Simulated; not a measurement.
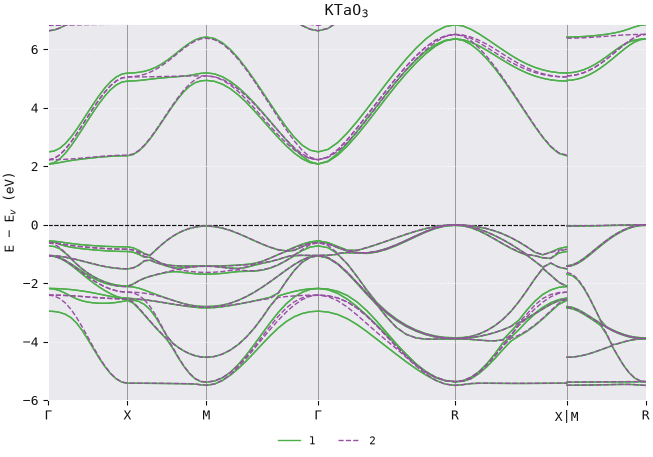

Band structures of cubic perovskite-type KTaO3, space group Pm-3m, 5 atoms in the cell (cubic a = 3.988 Å), by two methods on the same cell. Each is counted from its own valence-band top.

**Which curve is which? The methods: PBE+SOC, PBE.**

1 is PBE+SOC; 2 is PBE. PBE+SOC gives a gap of 2.08 eV along the path and PBE gives a gap of 2.22 eV along the path. Spin-orbit coupling splits levels that are degenerate without it.

Settings. PBE+SOC: built-in PAW, spin-orbit coupling, no magnetisation, 5×5×5 k mesh, 420 eV cutoff, Fermi-Dirac smearing of 0.05 eV. PBE: built-in PAW, no spin polarisation, no spin-orbit coupling, 7×7×7 k mesh, 420 eV cutoff, Fermi-Dirac smearing of 0.05 eV.

The cell is at 5 GPa in PBE+SOC and 5 GPa in PBE. LDA, GGA and most meta-GGA functionals understate gaps.

Run times: of two timed runs behind this (inputs of 5 atoms), the shorter took 3.6 s of wall time and the longer 46 s, on 2 threads of Arm Neoverse V1 or Intel Xeon at 2.5 GHz (Skylake/Cascade Lake). The hosts were shared, and the program was a development build.
